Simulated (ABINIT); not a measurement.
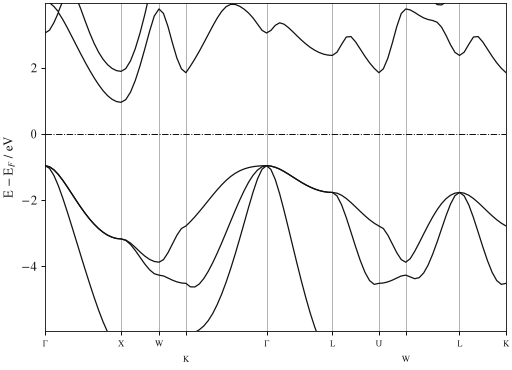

Describe the figure.

Band structure of zincblende AlP, space group F-43m (No. 216), 2 atoms in the primitive cell (cubic a = 5.451 Å). Method: r2SCAN, JTH PAW PBE v2.0, no spin polarisation, no spin-orbit coupling, 8×8×8 k mesh, 653 eV cutoff, Fermi-Dirac smearing of 0.05 eV (ABINIT 10.8.3 (patched build)). Energies are counted from the Fermi level. The path runs straight from each named point to the next.

The material is gapped. The gap along this path is 1.92 eV and indirect, from the valence-band top at Γ to the conduction-band bottom at X; the smallest direct gap is 4.01 eV, at Γ. Three bands meet at the valence-band top at Γ: it is triply degenerate (spin aside). The top valence band spans 2.9 eV and the lowest conduction band 3.0 eV. The direct gaps are 4.63 eV at U, 7.66 eV at W and 4.13 eV at X.

The PAW data sets were made with another functional. LDA, GGA and most meta-GGA functionals understate gaps.

Time and hardware: the r2SCAN band structure behind this (2 atoms in its input) needed 2.8 min of wall time on one thread of Arm Neoverse V1. Command: `abinit run.abi > log 2>&1`. The host was shared with other jobs, which can slow a run.
